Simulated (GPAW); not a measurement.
System: Se.

```
Se
1.0
    -1.55597   -1.81308    1.46484
     1.64644   -1.84487   -1.40617
     1.80063    1.75440    1.65083
Se
1
Direct
  0.00000 0.00000 0.00000
```

Space group P-1; a cell that goes back to a database of computed crystals (as listed there, or changed since), not necessarily the ambient phase.

Computed with Kohn-Sham DFT of a periodic cell, WC, PAW data sets made by gpaw-setup for the functional in GPAW.

**What will maps of the valence pseudo-density show?**

Se–Se (2.84 Å): the density is about 0.28 e/Å³ at the midpoint.
Se–Se (3.01 Å): the density is about 0.21 e/Å³ at the midpoint.

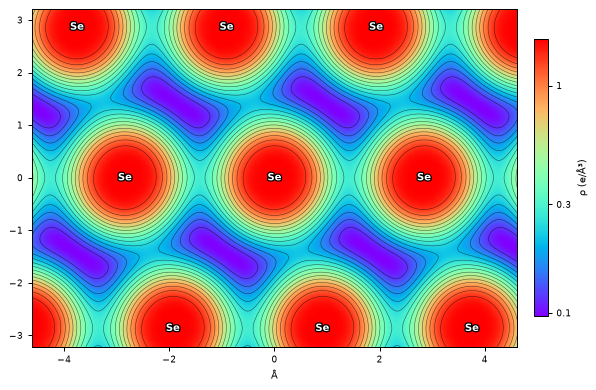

Computed valence pseudo-density on the (100) plane of the conventional cell. 

Core electrons are frozen (PAW), and the valence fields are smoothed inside the atomic spheres.

The GPAW run behind this took 48 s on one thread of Arm Neoverse V2. The host was shared, so the time is rough.
